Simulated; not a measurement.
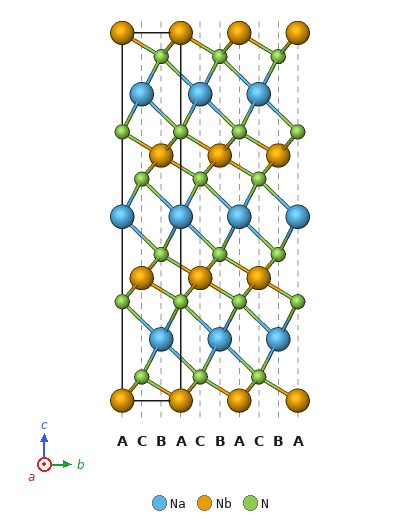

Projection along an edge of the hexagonal mesh, stacking direction c upwards. The dashed lines mark the three columns A (0, 0), B (1/3, 2/3) and C (2/3, 1/3). The sequence starts with the first layer at or above the cell's origin.

NaNbN₂: the end point of a relaxation with DFT PBE, scalar-relativistic, plane waves, PAW.

Read off the stacking sequence over one period.

Nb(A) – N(C) – Na(B) – N(A) – Nb(C) – N(B) – Na(A) – N(C) – Nb(B) – N(A) – Na(C) – N(B) (twelve layers in 17.07 Å).

How are the N layers alone stacked?

N layers alone: CABCAB, the cubic type.

Which positions between or in the N layers do the other atoms fill?

Na: three octahedral sites; Nb: three octahedral sites (per hexagonal cell).

What short polytype symbol fits?

Polytype symbol O3, Delmas's symbol (site of Na and number of slabs in the repeat).

Cost: a run of the PBE cell relaxation behind this (4 atoms in its input) needed 16 s of wall time on 4 threads (processor not recorded). The program was a development build.
